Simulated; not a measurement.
System: Cs2NaSbCl6.

Space group Fm-3m. The cell comes from a database of computed structures, not from a measurement.

Input file:

```
crystal:
  lattice:
    - [0.0, 5.479864, 5.479864]
    - [5.479864, 0.0, 5.479864]
    - [5.479864, 5.479864, 0.0]
  atoms:
    - { symbol: Cs, position: [0.75, 0.75, 0.75] }
    - { symbol: Cs, position: [0.25, 0.25, 0.25] }
    - { symbol: Na, position: [0.5, 0.5, 0.5] }
    - { symbol: Sb, position: [0.0, 0.0, 0.0] }
    - { symbol: Cl, position: [0.756538, 0.243462, 0.243462] }
    - { symbol: Cl, position: [0.243462, 0.243462, 0.756538] }
    - { symbol: Cl, position: [0.243462, 0.756538, 0.756538] }
    - { symbol: Cl, position: [0.243462, 0.756538, 0.243462] }
    - { symbol: Cl, position: [0.756538, 0.243462, 0.756538] }
    - { symbol: Cl, position: [0.756538, 0.756538, 0.243462] }
basis:
  ecutwfc: 420
  fft_grid_basis: typed
kpoints:
  mp_grid: { grid: [4, 4, 4] }
hamiltonian:
  xc: pbe
scf:
  occupations: { method: gaussian, width: 0.05 }
output:
  forces: true
  stress: true
  eigenvalues: true
  bader: true
  write_density: true
  volumetric_format: npy
  elf: true
```

Launched as:

```sh
dft run input.yaml --threads 2 --pin off --max-ram 4096MiB --backend cpu --events-out ev --progress --plain --runs-dir out
```

The picture shows the conventional cell (a = 10.96 Å, b = 10.96 Å, c = 10.96 Å, α = 90.00°, β = 90.00°, γ = 90.00°).

These are results of DFT PBE, scalar-relativistic, plane waves, PAW, not measurements.

**Predict the deformation density (crystal less neutral atoms): where will charge gather?**

Cl–Sb (2.67 Å): Δρ is +0.03 e/Å³ at the midpoint.
- Cl–Na (2.81 Å): Δρ is +0.006 e/Å³ at the midpoint, so little or no bond charge builds up halfway.
- Over the whole cell, outside the masked cores, the largest gain, 0.06 e/Å³, lies 1.0 Å from a chlorine nucleus, and the largest loss, 0.06 e/Å³, lies 1.1 Å from an antimony nucleus.
- In all about 0.18 e an atom is rearranged against the free atoms.
- Bader charges: Cs +0.89, Na +0.88, Sb +1.64 and Cl −0.71 e.

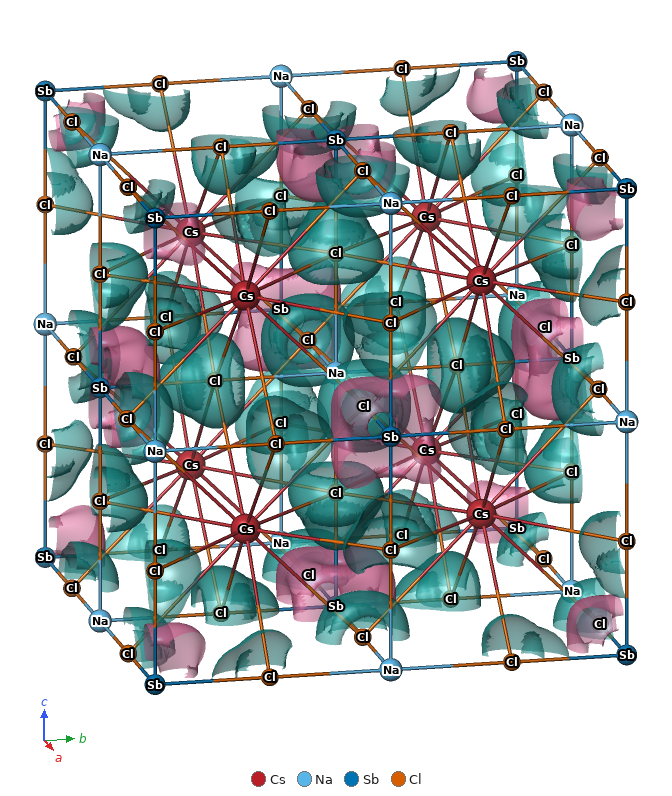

Computed deformation density: teal surfaces at +0.03 and pink ones at −0.03 e/Å³, in the conventional cell seen slightly off an axis (the regions close to the nuclei are left out).

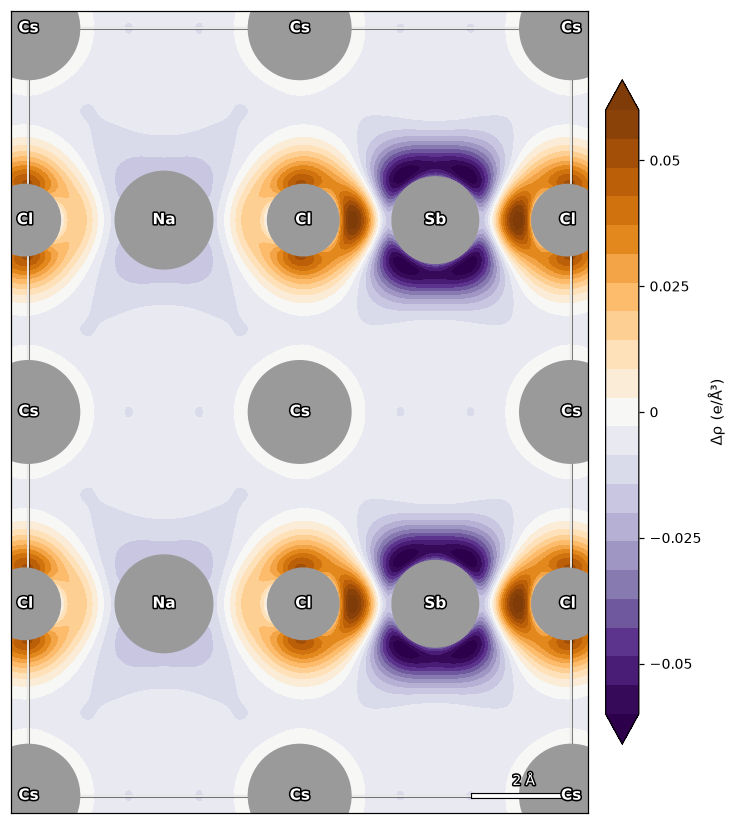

Computed deformation density: a map on the (110) plane of the conventional cell, with grey discs over the atomic cores.

Cores are masked to 1.0 Å (Cs), 1.0 Å (Na), 0.9 Å (Sb) and 0.7 Å (Cl).

The plotted fields are those of the smooth pseudo-waves, so they aren't physical inside the PAW spheres.

Run time: 32 s on 2 threads of Arm Neoverse V1, on a shared host, peak memory 0.65 GiB.
